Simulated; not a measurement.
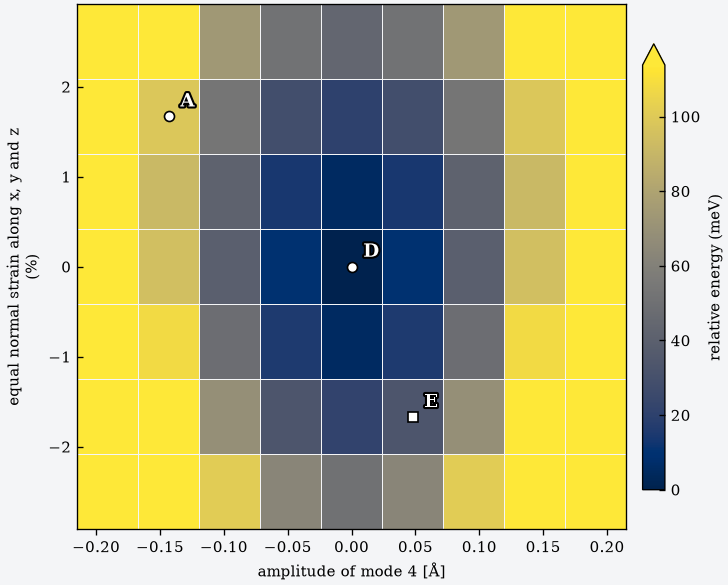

BaTe (Fm-3m, No. 225; 2 atoms in the cell). The energy is mapped over a normal mode and a strain (zone-centre modes of the 2-atom cell of this scan) (x, y and z along the cube axes). Coordinates scanned: (1) amplitude of mode 4 (95 cm⁻¹), largest displacement in the unstrained cell; (2) equal normal strain along x, y and z. Nothing is relaxed (the pattern is fixed in fractional coordinates). Grid: 9 × 7 points; 35 points were computed and 28 follow by symmetry. Points are written as (first, second). All energies are given in meV per cell relative to the lowest grid point. All numbers below come from DFT PBEsol, scalar-relativistic, plane waves, PAW. Settings: cutoff 420 eV, k-mesh 8×8×8, gaussian smearing 0.05 eV, no spin polarisation.

The picture shows one coloured cell a grid point, one colour for all values above the top of the scale, lettered points.

Is D the lowest point of the computed grid?

Answer. Yes. D, at (0.000 Å, 0.00 %), has the lowest energy of the grid.

What kind of point is each of A, D, E: minimum, saddle, maximum or slope?

Answer. A: on a slope; D: minimum; E: on a slope. (In these two coordinates alone; a stationary point may lie a little off the grid point.)

Rank the lettered points by energy, lowest first.

Answer. D (0 meV), E (33 meV), A (99 meV).

Cost: the run behind this (2 atoms in its input) took 9.5 min of wall time on one thread of Arm Neoverse N1. Command: `dft run input.yaml --threads 1 --pin off --max-ram 2048MiB --backend cpu --events-out ev --progress --plain --runs-dir out`. The host was shared, and the program was a development build.
